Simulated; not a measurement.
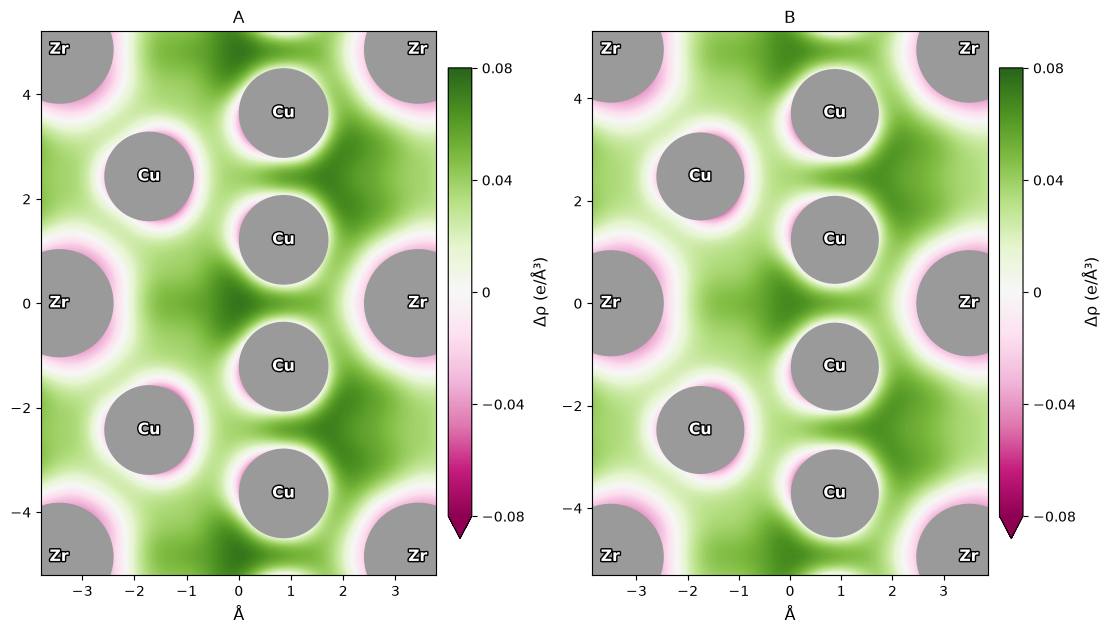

ZrCu₅: deformation density on the (101) plane of the conventional cell at two volumes, with the same fractional coordinates and one colour scale. Grey discs cover the cores. Panel B has 106 % of the volume of panel A.

Space group F-43m.

Theory: DFT PBE, scalar-relativistic, plane waves, PAW.

Q: How do bonds, bonding charge and pressure respond to this change of volume?

A: From A to B, Cu–Cu goes from 2.43 to 2.48 Å, and Δρ at its midpoint from +0.055 to +0.051 e/Å³.
- From A to B, Cu–Zr goes from 2.85 to 2.90 Å, and Δρ at its midpoint stays at +0.02 e/Å³.
- The pressure is 1.9 GPa in A and −5.6 GPa in B.
- The rearranged charge is 0.28 e an atom in A and 0.27 e in B.

Timing: of two timed runs behind this (inputs of 6 atoms), the shorter took 37 s of wall time and the longer 39 s, on 2 threads of Arm Neoverse N1. The hosts were shared, and the program was a development build.
